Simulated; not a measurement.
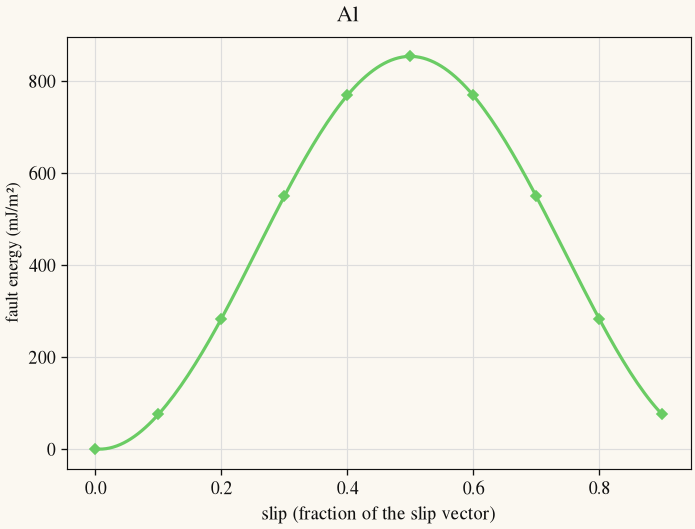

Plotted: fault energy against slip for Al, space group Fm-3m (No. 225).

Structure:
```yaml
crystal:
  lattice:
    - [3.98273, 0.00000, 0.00000]
    - [0.00000, 1.99136, -1.99136]
    - [0.00000, 7.96545, 7.96545]
  atoms:
    - { symbol: Al, position: [0.00000, 0.00000, 0.93750] }
    - { symbol: Al, position: [0.50000, 0.50000, 0.06250] }
    - { symbol: Al, position: [0.00000, 0.00000, 0.18750] }
    - { symbol: Al, position: [0.50000, 0.50000, 0.31250] }
    - { symbol: Al, position: [0.00000, 0.00000, 0.43750] }
    - { symbol: Al, position: [0.50000, 0.50000, 0.56250] }
    - { symbol: Al, position: [0.00000, 0.00000, 0.68750] }
    - { symbol: Al, position: [0.50000, 0.50000, 0.81250] }
```

Calculation: rigid slide of a crystal across a plane by tilting cell vector c, one fault a cell, unrelaxed, by plane-wave density functional theory with PAW datasets, free energies less that of the undisturbed cell; scalar-relativistic. Level: PBE with D3(BJ), no spin polarisation.

| setting | value |
| --- | --- |
| wave cutoff | 420 eV |
| k mesh | 15×21×6 |
| occupations | Gaussian |
| smearing width | 0.15 eV |
| k shift | (0, 0, 0) (mesh steps) |
| start | relaxed |
| height of the cut | 0 (fraction of cell vector c) |
| slip vector | (0, 1) (multiples of cell vectors a and b) |

The points at slip 0.6, 0.7, 0.8 and 0.9 follow from computed ones by symmetry.

From this curve and the settings, what does the calculation give for the shear traction at the same points?

The shear traction goes from 0.00 GPa at slip 0.0 to −5.27 GPa at 0.9, not monotonically, with a high of 9.25 GPa at 0.3 and a low of −9.25 GPa at 0.7.

| slip (fraction of the slip vector) | shear traction (GPa) |
| --- | --- |
| 0.0 | 0.00 |
| 0.1 | 5.27 |
| 0.2 | 9.01 |
| 0.3 | 9.25 |
| 0.4 | 5.80 |
| 0.5 | −0.01 |
| 0.6 | −5.80 |
| 0.7 | −9.25 |
| 0.8 | −9.01 |
| 0.9 | −5.27 |

Run times: 6 of the runs behind this (PBE+D3(BJ) single point; inputs of 8 atoms) needed 13 to 19 s of wall time each (median 17 s), on 2 threads of Intel Xeon 6975P-C (Granite Rapids). Launch command: `dft run input.yaml --threads 2 --pin off --max-ram 5120MiB --backend cpu --events-out ev --progress --plain --runs-dir out`. The hosts were shared, so the times are rough. The program was a development build.
